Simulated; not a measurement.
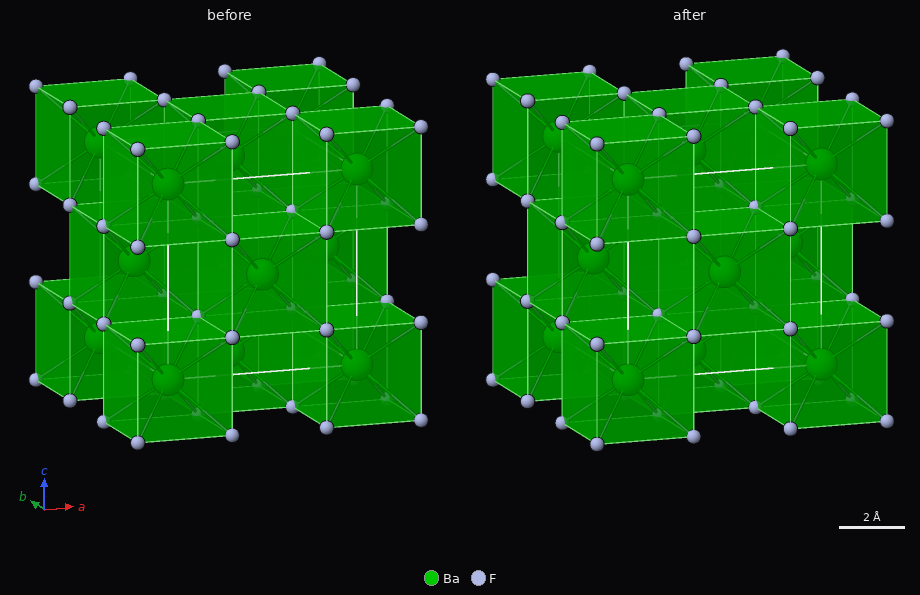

Left: a symmetric starting cell of BaF2. Right: the same structure after one change, at the same scale. The picture is a polyhedral view of the conventional cell (4 times the calculation's cell), seen slightly off an axis. Lengths and directions refer to the drawn axes.

Level of theory: DFT PBE, scalar-relativistic, plane waves, PAW. Set-up: plane-wave cutoff 420 eV; k-point mesh 6 × 6 × 6; occupations gaussian; smearing width 0.02 eV; no spin polarisation.

What was changed?

All lengths are scaled by +2.4 % (volume +7.3 %), the atoms keeping their fractional coordinates. No relaxation follows. The starting cell wasn't computed here and needn't be at equilibrium, so the pressure needn't be due to the change alone.

What does the change do?

The pressure is −2.3 GPa (not all of it need come from the change, since the unchanged cell can be under pressure at this level too). All forces vanish by symmetry. Among the bonded contacts that change: Ba–F 2.685 → 2.748 Å. The space group stays Fm-3m (No. 225).

The PBE single point behind this (3 atoms in its input) took 1.1 s (wall time) on one thread (processor not recorded). The program was a development build.
